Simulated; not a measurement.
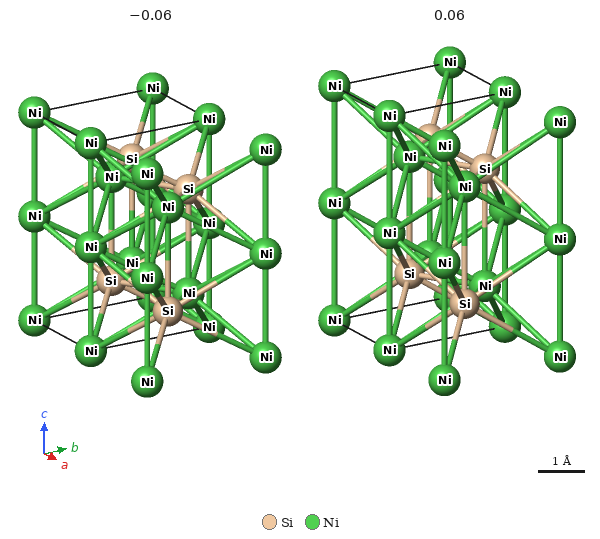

Crystalline SiNi$_{2}$ (set up in P6_3/mmc), under uniaxial strain along c (a, b relaxed, atoms fixed by symmetry), with energies (extrapolated to zero smearing) counted from the relaxed crystal, which is the row at zero. The picture shows the first and the last member. Style: ball-and-stick. Shown: the cell of the calculation, repeated 2 × 1 × 1 with one cell outlined, slightly off an axis.

Computed with an electronic-structure code: DFT PBE, scalar-relativistic, plane waves, PAW. Set-up: plane-wave cutoff 420 eV; k-point mesh 12 × 12 × 8; occupations gaussian; smearing width 0.1 eV; no spin polarisation; force threshold 0.008 eV/Å.

```json
{"strain": "−0.06", "energy (meV/atom)": "43.48", "a (Å)": "3.962", "c (Å)": "4.692"}
{"strain": "−0.04", "energy (meV/atom)": "?", "a (Å)": "?", "c (Å)": "?"}
{"strain": "−0.02", "energy (meV/atom)": "4.07", "a (Å)": "3.928", "c (Å)": "4.892"}
{"strain": "0.0", "energy (meV/atom)": "0.00", "a (Å)": "3.912", "c (Å)": "4.991"}
{"strain": "0.02", "energy (meV/atom)": "3.55", "a (Å)": "3.896", "c (Å)": "5.091"}
{"strain": "0.04", "energy (meV/atom)": "12.99", "a (Å)": "3.880", "c (Å)": "5.191"}
{"strain": "0.06", "energy (meV/atom)": "26.89", "a (Å)": "3.865", "c (Å)": "5.291"}
```

Fill in the missing row.

A parabola through three neighbouring rows (−0.06, −0.02, 0.0) gives, with Lagrange weights, (0.3333)(43.48) + (1.0000)(4.07) + (−0.3333)(0.00) = 18.56 meV/atom. The calculation gives 17.74 meV/atom (a = 3.945 Å, c = 4.792 Å). The estimate is 0.82 meV/atom too high. From the first member to the last: Ni–Ni 2.346 → 2.645 Å, Ni–Si 2.346 → 2.645 Å, Ni–Si 2.288 → 2.231 Å.

The whole series:

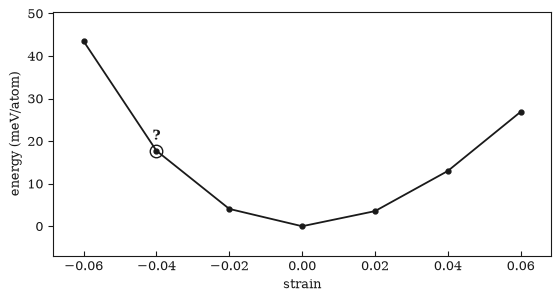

Wall-clock times with 6 atoms in the input, where recorded: PBE single point, 16 s on one thread of Intel Xeon Platinum 8259CL (Skylake/Cascade Lake); PBE cell relaxation (6 runs), 65 to 82 s each on one thread of Intel Xeon 6975P-C (Granite Rapids). Launch command: `dft run input.yaml --threads 1 --pin off --max-ram 2560MiB --backend cpu --events-out ev --progress --plain --runs-dir out`. Each time covers all that its run computed. The hosts were shared with other jobs. The program was a development build.
